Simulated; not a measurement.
# Ti₅Al₁₅H: geometry relaxation (part 1 of 2)

System: Ti₅Al₁₅H (defect cell, 21 atoms in the cell).
Method: DFT PBE, scalar-relativistic, plane waves, PAW, no spin polarisation.

The structure derives from a Materials Project entry. It belongs to a series of runs on one base structure; here: H interstitial, charge +0, atoms relaxed. Figures and captions count atoms from 1; the log counts them from 0 in places.

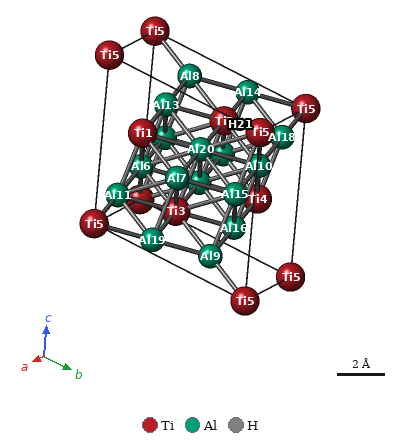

Fig. 1: The starting structure (ball-and-stick view of the cell of the calculation, seen slightly off an axis; atoms are numbered from 1 in the order of the input).

## Summary

```tsv
quantity	value
outcome	converged
electrons treated	106
free energy	−20584.3343 eV
Fermi energy	9.670 eV
gap on the k-point mesh	none (metallic)
final volume	318.76 Å³
largest force (length of the vector) at the end	0.008 eV/Å
hardware	4 threads of Intel Xeon @ 2.50GHz (Skylake/Cascade Lake), 32 GiB of memory available, shared host
wall time	2 min (CPU time 7.7 min)
peak memory	1.3 GiB
```

## The input
```yaml
crystal:
  lattice:
    - [-5.768020288, -1.9226734293, 4.3114047964]
    - [-1.9226734293, 5.768020288, -4.3114047964]
    - [1.9226734293, -5.768020288, -4.3114047964]
  atoms:
    - { symbol: Ti, position: [0.8, 0.2, 0.6] }
    - { symbol: Ti, position: [0.4, 0.6, 0.8] }
    - { symbol: Ti, position: [0.6, 0.4, 0.2] }
    - { symbol: Ti, position: [0.2, 0.8, 0.4] }
    - { symbol: Ti, position: [1.0, 1.0, 1.0] }
    - { symbol: Al, position: [0.4, 0.1, 0.3] }
    - { symbol: Al, position: [0.0, 0.5, 0.5] }
    - { symbol: Al, position: [0.2, 0.3, 0.9] }
    - { symbol: Al, position: [0.8, 0.7, 0.1] }
    - { symbol: Al, position: [0.6, 0.9, 0.7] }
    - { symbol: Al, position: [0.7, 0.05, 0.15] }
    - { symbol: Al, position: [0.3, 0.45, 0.35] }
    - { symbol: Al, position: [0.5, 0.25, 0.75] }
    - { symbol: Al, position: [0.1, 0.65, 0.95] }
    - { symbol: Al, position: [0.9, 0.85, 0.55] }
    - { symbol: Al, position: [0.5, 0.75, 0.25] }
    - { symbol: Al, position: [0.1, 0.15, 0.45] }
    - { symbol: Al, position: [0.3, 0.95, 0.85] }
    - { symbol: Al, position: [0.9, 0.35, 0.05] }
    - { symbol: Al, position: [0.7, 0.55, 0.65] }
    - { symbol: H, position: [0.7127492039, 0.7872333863, 0.9104155259] }
basis:
  ecutwfc: 420
  xc_grid: 2
kpoints:
  mp_grid: { grid: [4, 4, 4], shift: [0.5, 0.5, 0.5] }
hamiltonian:
  xc: pbe
scf:
  occupations: { method: gaussian, width: 0.1 }
output:
  forces: true
  stress: false
  eigenvalues: true
  write_density: true
  write_potential: true
  elf: true
  volumetric_format: npy
relax:
  adjacent_minimum: "off"
  f_tol: 0.02
  max_steps: 60
```

Launched with:
```bash
dft run input.yaml --threads 4 --pin off --max-ram 10240MiB --backend cpu --events-out ev --progress --plain --runs-dir out
```

## Log
```
Engine: dft, x86_64-unknown-linux-gnu
Pseudopotentials: kind: paw
Pseudopotential: Ti, paw, valence charge 12, recommended cutoff 420 eV (normal), Ti.paw
Pseudopotential: Al, paw, valence charge 3, recommended cutoff 420 eV (normal), Al.paw
Pseudopotential: H, paw, valence charge 1, recommended cutoff 420 eV (normal), H.paw
Functional definition: PBE
  parameter kappa = 0.804
  parameter beta = 0.06672455060314922
  exchange = pbe_x(kappa = kappa, mu = beta*pi^2/3)
  correlation = pbe_c(beta = beta)
Crystal: 21 atoms, lattice volume = 318.757 Å³
Basis set: ecut = 420 eV, 6339 PW (Γ), exchange–correlation on 100×100×100 points (8 copies of the dense FFT grid, shifted against one another)
Bands: 74, of which v1, the nominal top of the filled ones, is band 53 counted from 1 (52 counted from 0)
Symmetry: 1 space group operations
Space group: P1 (ITA 1), of the structure as read, at distance tolerance 6.8e-5 Å
k-points: 32 of 64 (time reversal used)
Non-local potential: Ti, projectors of the file, l = 0: 3, l = 1: 2, l = 2: 3, l = 3: 1
Non-local potential: Al, projectors of the file, l = 0: 2, l = 1: 2, l = 2: 1
Non-local potential: H, projectors of the file, l = 0: 2, l = 1: 1
PAW form: soft (Blöchl's): semilocal exchange-correlation on the pseudo side does not see the compensation charge
PAW one-centre angular grid: Ti, 590 points (default); XC on 64 Gauss nodes
PAW one-centre angular grid: Al, 110 points (default); XC on 64 Gauss nodes
PAW one-centre angular grid: H, 110 points (default); XC on 64 Gauss nodes
Initial density: superposition of atomic densities (neutral atoms: chi_scale 0, normalization atom), corrected by the library's trained network
Initial wavefunctions: pseudopotential atomic-orbital guess
Functional: x = pbe(κ = 0.804, μ = 0.2195149727645171), c = pbe(β = 0.06672455060314922)
SCF iter   1: F=—  HF=-20584.159772 eV  |F-HF|=—  |Δ(HF+E_count)|=         —  Δρ=3.60e-3  dr2=9.81e-2  ethr=1.77e-3  ⟨swp⟩=7.1  Hψ=11484  notcnv=0
preconditioner: auto → Kerker (q_TF=auto, 2.271 Å⁻¹)  [metal: Δε(μ)=0.008 eV  Ē_g=5.470 eV  σ=0.100 eV  W_gap=0.05  n_scr=54 (ndim 8)  ℏωp=16.9 eV  f_vac=0.000  D(μ)=7.99/eV (n_scr^D=54)]
SCF iter   2: F=—  HF=-20584.154751 eV  |F-HF|=—  |Δ(HF+E_count)|=   5.02e-3  Δρ=1.90e-3  dr2=2.86e-2  ethr=9.26e-5  ⟨swp⟩=1.0  Hψ=2752  notcnv=0
SCF iter   3: F=—  HF=-20584.152130 eV  |F-HF|=—  |Δ(HF+E_count)|=   2.62e-3  Δρ=4.35e-4  dr2=9.03e-4  ethr=2.70e-5  ⟨swp⟩=2.0  Hψ=2525  notcnv=0
SCF iter   4: F=—  HF=-20584.151994 eV  |F-HF|=—  |Δ(HF+E_count)|=   1.35e-4  Δρ=1.38e-4  dr2=9.71e-5  ethr=8.52e-7  ⟨swp⟩=2.0  Hψ=2744  notcnv=0
SCF iter   5: F=—  HF=-20584.151978 eV  |F-HF|=—  |Δ(HF+E_count)|=   1.62e-5  Δρ=4.78e-5  dr2=1.56e-5  ethr=9.16e-8  ⟨swp⟩=2.9  Hψ=3761  notcnv=0
SCF iter   6: F=-20584.151974 eV  HF=-20584.151976 eV  |F-HF|=1.58e-6  |Δ(HF+E_count)|=   2.38e-6  Δρ=1.76e-5  dr2=1.95e-6  ethr=9.43e-9  ⟨swp⟩=15.6  Hψ=19533  notcnv=0
SCF 1 converged in 6 iterations: F = -20584.151974 eV  dr2 = 1.95e-6
  Residual-converged pass: ⟨swp⟩=1.2  Hψ=2501  notcnv=0  max |occ|·‖R‖ = 7.1e-9 eV (tolerance 1.0e-8 eV)  dr2=1.95e-6  dr2_onsite=5.04e-8  max |Δocc| = 2.6e-13
  greatest PAW one-centre occupation: 0.999 electrons in one spin orbital (limit 2), on the Ti atom at site 0 (counted from 0), in its partial waves of l = 0
relax step   1: F+E_penalty+E_count = -20584.15197419 eV  Δ(F+E_penalty+E_count) = +0.000e0 eV  max|allowed force component| = 1.271e0 eV/Å  Δτ_max = 0.0000 Å  (6 SCF iters, dr2 threshold 1.00e-5 eV, accepted)
Initial density: handed on by an earlier stage of this run
Initial wavefunctions: those handed on with the density
iter 1 solved again at ethr=7.09e-4 eV; its pass at ethr=3.10e-3 eV (dr2=7.52e-1 eV) is discarded
SCF iter   1: F=—  HF=-20584.327858 eV  |F-HF|=—  |Δ(HF+E_count)|=         —  Δρ=8.50e-3  dr2=7.37e-1  ethr=7.09e-4  ⟨swp⟩=1.0  Hψ=7761  notcnv=0  defer=398
preconditioner: auto → Kerker (q_TF=auto, 2.271 Å⁻¹)  [metal: Δε(μ)=0.010 eV  Ē_g=5.452 eV  σ=0.100 eV  W_gap=0.05  n_scr=54 (ndim 8)  ℏωp=16.9 eV  f_vac=0.000  D(μ)=8.07/eV (n_scr^D=54)]
SCF iter   2: F=—  HF=-20584.289479 eV  |F-HF|=—  |Δ(HF+E_count)|=   3.84e-2  Δρ=4.18e-3  dr2=1.94e-1  ethr=6.95e-4  ⟨swp⟩=1.4  Hψ=1976  notcnv=0  defer=398
SCF iter   3: F=—  HF=-20584.274786 eV  |F-HF|=—  |Δ(HF+E_count)|=   1.47e-2  Δρ=3.96e-4  dr2=9.14e-4  ethr=1.83e-4  ⟨swp⟩=2.1  Hψ=2288  notcnv=0  defer=399
SCF iter   4: F=—  HF=-20584.274759 eV  |F-HF|=—  |Δ(HF+E_count)|=   2.70e-5  Δρ=1.14e-4  dr2=4.57e-5  ethr=8.62e-7  ⟨swp⟩=2.2  Hψ=3397  notcnv=0  defer=407
iter 5 did not close the SCF: its close was put off for the readings that it lacked (scf_convergence_deferred on its scf_iter line)
SCF iter   5: F=-20584.274749 eV  HF=-20584.274750 eV  |F-HF|=1.02e-6  |Δ(HF+E_count)|=   8.76e-6  Δρ=2.26e-5  dr2=1.81e-6  ethr=4.31e-8  ⟨swp⟩=2.0  Hψ=3526  notcnv=0  defer=407
SCF iter   6: F=-20584.274750 eV  HF=-20584.274750 eV  |F-HF|=1.05e-7  |Δ(HF+E_count)|=   2.07e-7  Δρ=6.69e-6  dr2=1.74e-7  ethr=1.71e-9  ⟨swp⟩=13.7  Hψ=16608  notcnv=0
SCF 2 converged in 6 iterations: F = -20584.274750 eV  dr2 = 1.74e-7
relax step   2: F+E_penalty+E_count = -20584.27475018 eV  Δ(F+E_penalty+E_count) = -1.228e-1 eV  max|allowed force component| = 2.724e-1 eV/Å  Δτ_max = 0.1203 Å  (6 SCF iters, dr2 threshold 1.00e-4 eV, accepted)
SCF iter   1: F=—  HF=-20584.298558 eV  |F-HF|=—  |Δ(HF+E_count)|=         —  Δρ=2.46e-3  dr2=6.15e-2  ethr=5.69e-4  ⟨swp⟩=2.0  Hψ=4183  notcnv=0  defer=406
preconditioner: auto → Kerker (q_TF=auto, 2.271 Å⁻¹)  [metal: Δε(μ)=0.009 eV  Ē_g=5.453 eV  σ=0.100 eV  W_gap=0.05  n_scr=54 (ndim 8)  ℏωp=16.9 eV  f_vac=0.000  D(μ)=8.08/eV (n_scr^D=54)]
SCF iter   2: F=—  HF=-20584.295375 eV  |F-HF|=—  |Δ(HF+E_count)|=   3.18e-3  Δρ=1.24e-3  dr2=1.71e-2  ethr=5.81e-5  ⟨swp⟩=1.1  Hψ=2754  notcnv=0  defer=404
SCF iter   3: F=—  HF=-20584.294008 eV  |F-HF|=—  |Δ(HF+E_count)|=   1.37e-3  Δρ=1.18e-4  dr2=8.63e-5  ethr=1.61e-5  ⟨swp⟩=2.0  Hψ=2181  notcnv=0  defer=404
SCF iter   4: F=—  HF=-20584.294006 eV  |F-HF|=—  |Δ(HF+E_count)|=   2.66e-6  Δρ=2.29e-5  dr2=1.82e-6  ethr=8.14e-8  ⟨swp⟩=2.1  Hψ=3017  notcnv=0  defer=404
iter 5 did not close the SCF: its close was put off for the readings that it lacked (scf_convergence_deferred on its scf_iter line)
SCF iter   5: F=-20584.294005 eV  HF=-20584.294005 eV  |F-HF|=9.12e-8  |Δ(HF+E_count)|=   3.30e-7  Δρ=5.92e-6  dr2=1.46e-7  ethr=1.72e-9  ⟨swp⟩=2.0  Hψ=3575  notcnv=0  defer=404
SCF iter   6: F=-20584.294005 eV  HF=-20584.294005 eV  |F-HF|=4.30e-9  |Δ(HF+E_count)|=   1.77e-8  Δρ=1.64e-6  dr2=7.20e-9  ethr=1.37e-10  ⟨swp⟩=12.3  Hψ=15545  notcnv=0
SCF 3 converged in 6 iterations: F = -20584.294005 eV  dr2 = 7.20e-9
relax step   3: F+E_penalty+E_count = -20584.29400541 eV  Δ(F+E_penalty+E_count) = -1.926e-2 eV  max|allowed force component| = 9.216e-2 eV/Å  Δτ_max = 0.0352 Å  (6 SCF iters, dr2 threshold 4.64e-6 eV, accepted)
iter 1 solved again at ethr=3.03e-5 eV; its pass at ethr=3.10e-3 eV (dr2=3.21e-2 eV) is discarded
SCF iter   1: F=—  HF=-20584.328124 eV  |F-HF|=—  |Δ(HF+E_count)|=         —  Δρ=3.73e-3  dr2=3.23e-2  ethr=3.03e-5  ⟨swp⟩=1.3  Hψ=6985  notcnv=0  defer=400
preconditioner: auto → Kerker (q_TF=auto, 2.271 Å⁻¹)  [metal: Δε(μ)=0.010 eV  Ē_g=5.457 eV  σ=0.100 eV  W_gap=0.06  n_scr=54 (ndim 8)  ℏωp=16.9 eV  f_vac=0.000  D(μ)=8.07/eV (n_scr^D=54)]
SCF iter   2: F=—  HF=-20584.325093 eV  |F-HF|=—  |Δ(HF+E_count)|=   3.03e-3  Δρ=2.20e-3  dr2=1.21e-2  ethr=3.03e-5  ⟨swp⟩=1.0  Hψ=1961  notcnv=0  defer=400
SCF iter   3: F=—  HF=-20584.323026 eV  |F-HF|=—  |Δ(HF+E_count)|=   2.07e-3  Δρ=1.46e-4  dr2=6.12e-5  ethr=1.14e-5  ⟨swp⟩=2.0  Hψ=2803  notcnv=0  defer=400
SCF iter   4: F=—  HF=-20584.323046 eV  |F-HF|=—  |Δ(HF+E_count)|=   2.03e-5  Δρ=2.91e-5  dr2=2.29e-6  ethr=5.78e-8  ⟨swp⟩=2.0  Hψ=3026  notcnv=0  defer=400
iter 5 did not close the SCF: its close was put off for the readings that it lacked (scf_convergence_deferred on its scf_iter line)
SCF iter   5: F=-20584.323046 eV  HF=-20584.323046 eV  |F-HF|=6.95e-8  |Δ(HF+E_count)|=   3.50e-7  Δρ=6.20e-6  dr2=1.21e-7  ethr=2.16e-9  ⟨swp⟩=2.0  Hψ=3494  notcnv=0  defer=400
SCF iter   6: F=-20584.323046 eV  HF=-20584.323046 eV  |F-HF|=2.02e-9  |Δ(HF+E_count)|=   2.75e-8  Δρ=1.39e-6  dr2=4.90e-9  ethr=1.14e-10  ⟨swp⟩=13.8  Hψ=15659  notcnv=0
SCF 4 converged in 6 iterations: F = -20584.323046 eV  dr2 = 4.90e-9
relax step   4: F+E_penalty+E_count = -20584.32304569 eV  Δ(F+E_penalty+E_count) = -2.904e-2 eV  max|allowed force component| = 9.088e-2 eV/Å  Δτ_max = 0.2000 Å  (6 SCF iters, dr2 threshold 5.31e-7 eV, accepted)
SCF iter   1: F=—  HF=-20584.336583 eV  |F-HF|=—  |Δ(HF+E_count)|=         —  Δρ=2.15e-3  dr2=1.39e-2  ethr=1.15e-4  ⟨swp⟩=2.1  Hψ=4336  notcnv=0  defer=403
preconditioner: auto → Kerker (q_TF=auto, 2.271 Å⁻¹)  [metal: Δε(μ)=0.012 eV  Ē_g=5.457 eV  σ=0.100 eV  W_gap=0.07  n_scr=54 (ndim 8)  ℏωp=16.9 eV  f_vac=0.000  D(μ)=8.06/eV (n_scr^D=54)]
SCF iter   2: F=—  HF=-20584.335119 eV  |F-HF|=—  |Δ(HF+E_count)|=   1.46e-3  Δρ=1.27e-3  dr2=5.09e-3  ethr=1.31e-5  ⟨swp⟩=1.0  Hψ=2752  notcnv=0  defer=403
SCF iter   3: F=—  HF=-20584.334157 eV  |F-HF|=—  |Δ(HF+E_count)|=   9.62e-4  Δρ=9.29e-5  dr2=3.16e-5  ethr=4.80e-6  ⟨swp⟩=2.3  Hψ=3042  notcnv=0  defer=403
SCF iter   4: F=—  HF=-20584.334151 eV  |F-HF|=—  |Δ(HF+E_count)|=   5.49e-6  Δρ=2.33e-5  dr2=1.76e-6  ethr=2.98e-8  ⟨swp⟩=2.0  Hψ=2944  notcnv=0  defer=403
iter 5 did not close the SCF: its close was put off for the readings that it lacked (scf_convergence_deferred on its scf_iter line)
SCF iter   5: F=-20584.334151 eV  HF=-20584.334151 eV  |F-HF|=7.02e-8  |Δ(HF+E_count)|=   1.92e-7  Δρ=5.57e-6  dr2=1.08e-7  ethr=1.66e-9  ⟨swp⟩=2.0  Hψ=3400  notcnv=0  defer=403
SCF iter   6: F=-20584.334151 eV  HF=-20584.334151 eV  |F-HF|=3.53e-9  |Δ(HF+E_count)|=   1.96e-8  Δρ=1.34e-6  dr2=6.01e-9  ethr=1.02e-10  ⟨swp⟩=12.8  Hψ=15623  notcnv=0
SCF 5 converged in 6 iterations: F = -20584.334151 eV  dr2 = 6.01e-9
relax step   5: F+E_penalty+E_count = -20584.33415124 eV  Δ(F+E_penalty+E_count) = -1.111e-2 eV  max|allowed force component| = 2.713e-2 eV/Å  Δτ_max = 0.1041 Å  (6 SCF iters, dr2 threshold 9.45e-7 eV, accepted)
SCF iter   1: F=—  HF=-20584.334419 eV  |F-HF|=—  |Δ(HF+E_count)|=         —  Δρ=3.21e-4  dr2=4.29e-4  ethr=1.78e-6  ⟨swp⟩=2.0  Hψ=4084  notcnv=0  defer=34
preconditioner: auto → Kerker (q_TF=auto, 2.271 Å⁻¹)  [metal: Δε(μ)=0.012 eV  Ē_g=5.455 eV  σ=0.100 eV  W_gap=0.07  n_scr=54 (ndim 8)  ℏωp=16.9 eV  f_vac=0.000  D(μ)=8.06/eV (n_scr^D=54)]
SCF iter   2: F=—  HF=-20584.334362 eV  |F-HF|=—  |Δ(HF+E_count)|=   5.67e-5  Δρ=1.84e-4  dr2=1.62e-4  ethr=4.05e-7  ⟨swp⟩=1.0  Hψ=2752  notcnv=0  defer=34
SCF iter   3: F=—  HF=-20584.334328 eV  |F-HF|=—  |Δ(HF+E_count)|=   3.42e-5  Δρ=1.67e-5  dr2=1.04e-6  ethr=1.53e-7  ⟨swp⟩=2.0  Hψ=3017  notcnv=0  defer=34
SCF iter   4: F=—  HF=-20584.334331 eV  |F-HF|=—  |Δ(HF+E_count)|=   3.14e-6  Δρ=4.79e-6  dr2=1.09e-7  ethr=9.83e-10  ⟨swp⟩=2.0  Hψ=3507  notcnv=0  defer=34
iter 5 did not close the SCF: its close was put off for the readings that it lacked (scf_convergence_deferred on its scf_iter line)
SCF iter   5: F=-20584.334331 eV  HF=-20584.334331 eV  |F-HF|=3.15e-9  |Δ(HF+E_count)|=   1.93e-8  Δρ=1.06e-6  dr2=5.39e-9  ethr=1.02e-10  ⟨swp⟩=2.0  Hψ=3333  notcnv=0  defer=34
SCF iter   6: F=-20584.334331 eV  HF=-20584.334331 eV  |F-HF|=1.60e-10  |Δ(HF+E_count)|=   1.08e-9  Δρ=2.43e-7  dr2=2.21e-10  ethr=5.08e-12  ⟨swp⟩=9.7  Hψ=13180  notcnv=0
SCF 6 converged in 6 iterations: F = -20584.334331 eV  dr2 = 2.21e-10
relax step   6: F+E_penalty+E_count = -20584.33433120 eV  Δ(F+E_penalty+E_count) = -1.800e-4 eV  max|allowed force component| = 7.687e-3 eV/Å  Δτ_max = 0.0119 Å  (6 SCF iters, accepted)
```

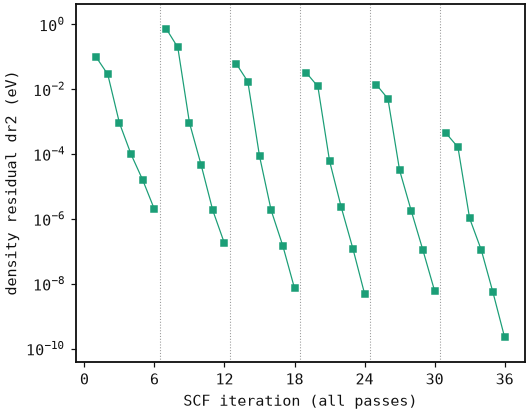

Fig. 2: Convergence of the self-consistent field: density residual dr2 against the SCF iteration. The dotted lines part the SCF passes of the relaxation: geometry steps, rejected trials and re-solves on a re-selected basis. The 6 passes take 6 iterations each, 36 in all.

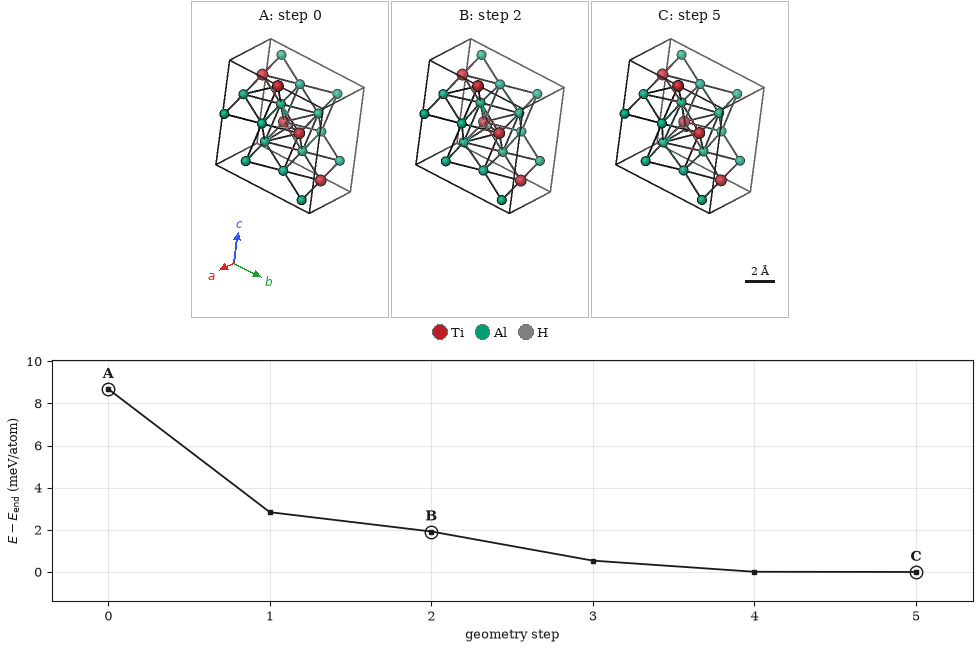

Fig. 3: Frames of the relaxation (ball-and-stick view of the cell of the calculation (origin shifted), seen slightly off an axis) above the curves, on which the letters mark them (the first geometry is step 0 here and step 1 in the log).

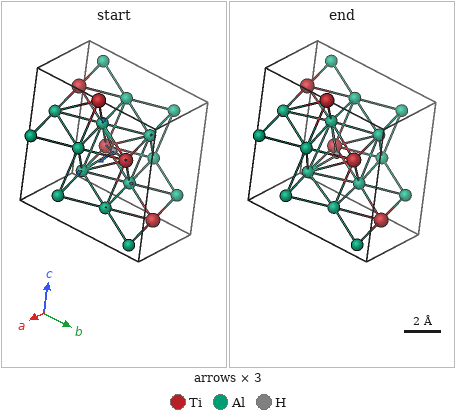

Fig. 4: Before (left) and after (right) the relaxation, at one scale (ball-and-stick view of the cell of the calculation (origin shifted), seen slightly off an axis). The blue arrows give the displacements, magnified 3 times. The atom that moves furthest is H21 (0.36 Å). By element the largest moves are H 0.36 Å, Al 0.13 Å, Ti 0.04 Å. The cell doesn't change. Among the contacts that change: Al9–Al20 2.889 → 3.113 Å, Al20–H21 2.097 → 1.876 Å, Al9–H21 1.766 → 1.982 Å, Al10–Al20 2.889 → 3.086 Å. Among the angles that change: Ti2–H21–Ti5 169.8° → 153.8°, Ti2–H21–Al20 90.8° → 102.7°, Al9–H21–Al20 96.4° → 107.5°. After 5 geometry steps the energy has fallen by 8.7 meV per atom. The largest force component goes from 1.3 to 0.0077 eV/Å. (Atoms are counted from 1 in the order of the input.)

```
SCF converged after 6 iterations
Free energy (F): -20584.334331 eV
Harris-Foulkes:  -20584.334331 eV  (|F-HF|=1.60e-10)
Internal energy: -20584.294016 eV  (E = F + TS)
E sigma→0 (E₀):  -20584.314174 eV
Entropy (-TS):   -0.040315 eV (-1.920 meV/atom)
Fermi energy:    9.670194 eV
--- Per-component energies (eV) ---
  E_band       = -764.608988
  E_kinetic    = 1733.329066
  E_local      = -6005.642897  (includes V_loc(G=0)·N_el)
  E_nonlocal   = 202.525890
  E_hartree    = 2643.749818
  E_xc         = -1099.925385
  E_vxc        = -1065.855970  (∫ρ·V_xc dr)
  E_paw        = -12254.094715  (= ΣΔE_a)
  E_vpaw       = -916.463276  (= ΣTr[D̂ρ^β])
  E_aug_tail   = -0.000547  (compensation charges beyond the density's cutoff)
  E_ewald      = -5804.235247
  E_smearing   = -0.040315  (= −TS)
  E_closure    = 0.000000  (closes the sum)
  Σ components = -20584.334331   (vs F -20584.334331, Δ=0.00e0)
--- Forces (eV/Å), atoms counted from 1 ---
  atom   1  Ti     0.00278847     0.00188476    -0.00113525
  atom   2  Ti     0.00768739    -0.00015479    -0.00065517
  atom   3  Ti    -0.00304554    -0.00273073    -0.00128762
  atom   4  Ti    -0.00025865     0.00021387    -0.00019334
  atom   5  Ti    -0.00710427     0.00108402    -0.00069849
  atom   6  Al     0.00031516     0.00058337     0.00031419
  atom   7  Al    -0.00027424    -0.00025135     0.00038260
  atom   8  Al     0.00010385     0.00026125     0.00029399
  atom   9  Al    -0.00024743    -0.00104512    -0.00019284
  atom  10  Al    -0.00002274     0.00013144     0.00011983
  atom  11  Al     0.00001254    -0.00018021    -0.00077410
  atom  12  Al     0.00070196     0.00145341    -0.00037832
  atom  13  Al     0.00026040    -0.00140553     0.00021594
  atom  14  Al    -0.00104908    -0.00162952    -0.00030470
  atom  15  Al     0.00004766     0.00133528    -0.00006228
  atom  16  Al     0.00007031    -0.00142209    -0.00033238
  atom  17  Al    -0.00056751    -0.00024499    -0.00020763
  atom  18  Al     0.00076395     0.00022933    -0.00010605
  atom  19  Al    -0.00030872     0.00156665    -0.00031964
  atom  20  Al     0.00002506     0.00059504     0.00659070
  atom  21  H      0.00010141    -0.00027432    -0.00127135
  max |Σ_I F_I| component: 1.92e-6 eV/Å
--- Band table (eV; the first three rows and the last of 32) ---
```
